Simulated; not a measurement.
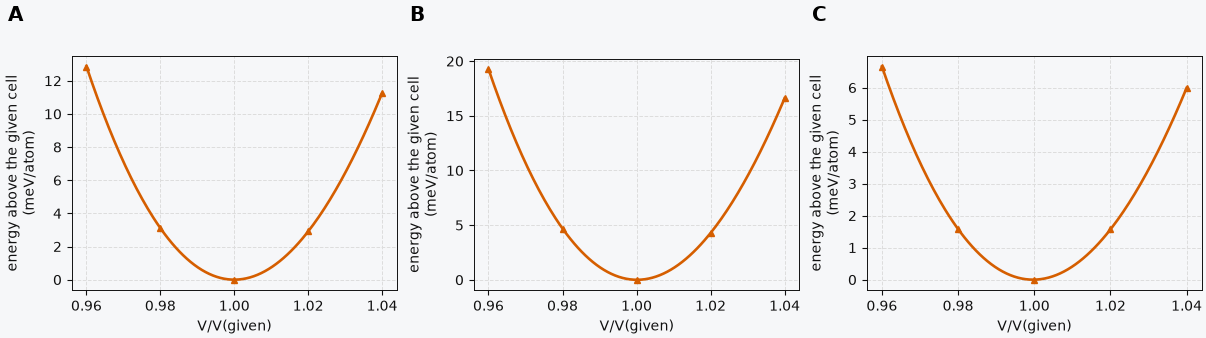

Each panel shows the energy above the given cell against V/V(given) for one of these solids: CaS, Fm-3m (No. 225), 24.0 Å³/atom; TaC, Fm-3m (No. 225), 11.3 Å³/atom; ZrB₂, P6/mmm (No. 191), 10.4 Å³/atom.

Calculation: plane-wave density functional theory, PAW datasets, Gaussian smearing 0.05 eV: equation of state, the given zero-pressure cell scaled in volume with shape and atoms relaxed (as far as symmetry leaves them free). Level: revPBE, no spin polarisation. The state reached is without moments.

Question: Match the panels to the solids.

Answer: A is ZrB₂ (energy above the given cell from 0.00 meV/atom to 12.86 meV/atom); B is TaC (energy above the given cell from 0.00 meV/atom to 19.27 meV/atom); C is CaS (energy above the given cell from 0.00 meV/atom to 6.66 meV/atom).

For TaC, limits of the calculation: no spin-orbit coupling, which matters for these elements.

Time and hardware: 15 of the runs behind this (inputs of 2 to 3 atoms) took 0.54 to 1.6 s of wall time each (median 0.7 s), on 4 threads of various Arm Neoverse processors. The hosts were shared with other jobs. The program was a development build.
